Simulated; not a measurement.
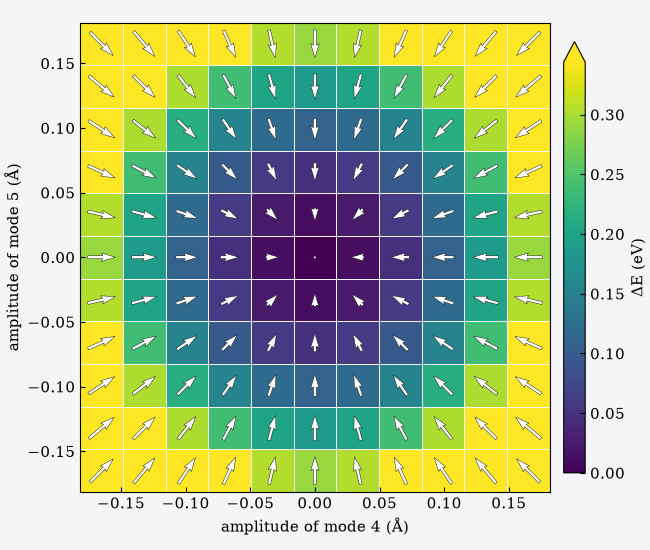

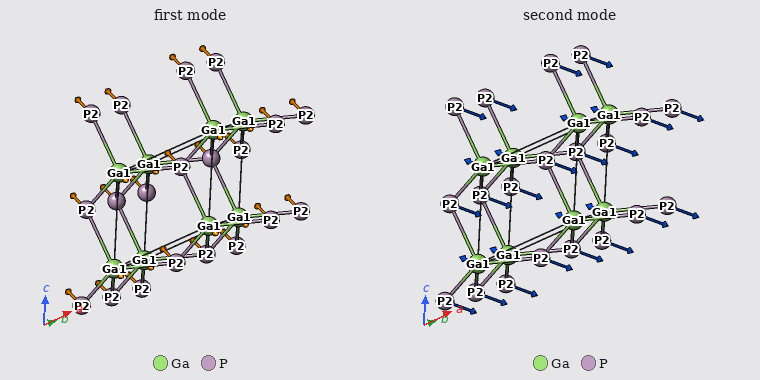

Energy landscape of GaP (F-43m, No. 216; 2 atoms in the cell). The energy is mapped over two normal modes frozen in (zone-centre modes of the 2-atom cell of this scan). First axis: amplitude of mode 4 (365 cm⁻¹), largest displacement. Second axis: amplitude of mode 5 (365 cm⁻¹), largest displacement. Nothing is relaxed (the cell and all other modes fixed). The grid has 11 × 11 points; 21 points were computed and 100 follow by symmetry. Points are written as (first, second). All energies are given in eV per cell relative to the lowest grid point. Computed with DFT LDA, scalar-relativistic, plane waves, PAW. Settings: cutoff 420 eV, k-mesh 10×10×10, gaussian smearing 0.05 eV, no spin polarisation.

Drawn: one coloured cell a grid point, arrows along the force (downhill), their lengths compressed, one colour for all values above the top of the scale. The second picture is the structure at the lowest point

Question: Describe this landscape.

Answer: The lowest grid point is at (0.000 Å, 0.000 Å). No other kind of well shows on this grid. The highest grid point, (−0.165 Å, −0.165 Å), lies 0.612 eV above the lowest.

The values on the grid:

```
second ↓, first →  −0.165  −0.132  −0.099  −0.066  −0.033  0.000  0.033  0.066  0.099  0.132  0.165
            0.165   0.612   0.498   0.408   0.343   0.304  0.291  0.304  0.343  0.408  0.498  0.612
            0.132   0.498   0.388   0.301   0.239   0.201  0.188  0.201  0.239  0.301  0.388  0.498
            0.099   0.408   0.301   0.217   0.156   0.119  0.106  0.119  0.156  0.217  0.301  0.408
            0.066   0.343   0.239   0.156   0.096   0.060  0.048  0.060  0.096  0.156  0.239  0.343
            0.033   0.304   0.201   0.119   0.060   0.024  0.012  0.024  0.060  0.119  0.201  0.304
            0.000   0.291   0.188   0.106   0.048   0.012  0.000  0.012  0.048  0.106  0.188  0.291
           −0.033   0.304   0.201   0.119   0.060   0.024  0.012  0.024  0.060  0.119  0.201  0.304
           −0.066   0.343   0.239   0.156   0.096   0.060  0.048  0.060  0.096  0.156  0.239  0.343
           −0.099   0.408   0.301   0.217   0.156   0.119  0.106  0.119  0.156  0.217  0.301  0.408
           −0.132   0.498   0.388   0.301   0.239   0.201  0.188  0.201  0.239  0.301  0.388  0.498
           −0.165   0.612   0.498   0.408   0.343   0.304  0.291  0.304  0.343  0.408  0.498  0.612
```

Time for the 21 points that were run: 7.2 min on 1 thread of Intel(R) Xeon(R) Platinum 8259CL CPU @ 2.50GHz (Skylake/Cascade Lake), on a shared host.

PAW datasets: the set soft_1.
